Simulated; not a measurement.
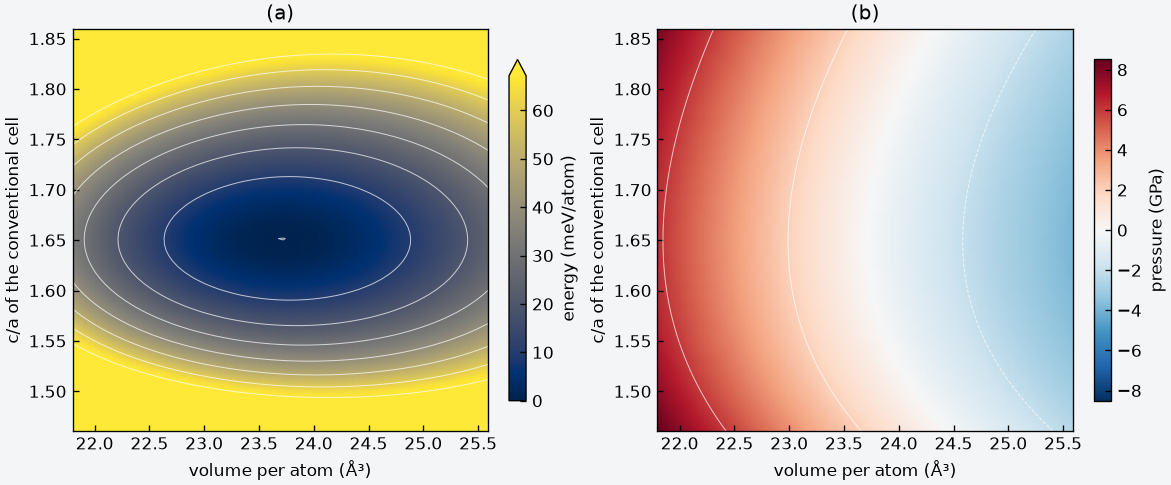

GaAs (P6_3mc, No. 186; 4 atoms in the cell). 
- The energy is mapped over volume and the cell's shape.
- The first coordinate is: volume per atom; the second: c/a of the conventional cell.
- Nothing is relaxed (fractional coordinates fixed).
- Grid: 5 × 5 points.
- Points are written as (first, second).
- Energies are in meV/atom, from the lowest grid point.
- The band gap closes in part of the range.
- Computed with DFT PBE, scalar-relativistic, plane waves, PAW. Settings: cutoff 420 eV, k-mesh 12×12×6 in the order of the run's cell vectors, gaussian smearing 0.03 eV, no spin polarisation.

Panel (a) is the energy; panel (b) is the computed pressure, in GPa.

The picture shows a smooth colour map with a few white contour lines, one colour for all values above the top of the scale. Between grid points the surface is interpolated.

> How does the pressure vary over the map, and what is it at the lowest grid point?

It runs from −3.8 GPa at (25.59 Å³, 1.648) to 8.5 GPa at (21.80 Å³, 1.461). At the lowest grid point, (23.69 Å³, 1.648), it is 0.0 GPa. The pressure is minus the slope of the energy with volume, so it vanishes at the true minimum, which need not be a grid point.

PAW datasets: the set soft_1.

Cost: the run behind this (4 atoms in its input) needed 19 min of wall time on one thread of Arm Neoverse N1. The command was `dft run input.yaml --threads 1 --pin off --max-ram 2048MiB --backend cpu --events-out ev --progress --plain --runs-dir out`. The host was shared, and the program was a development build.
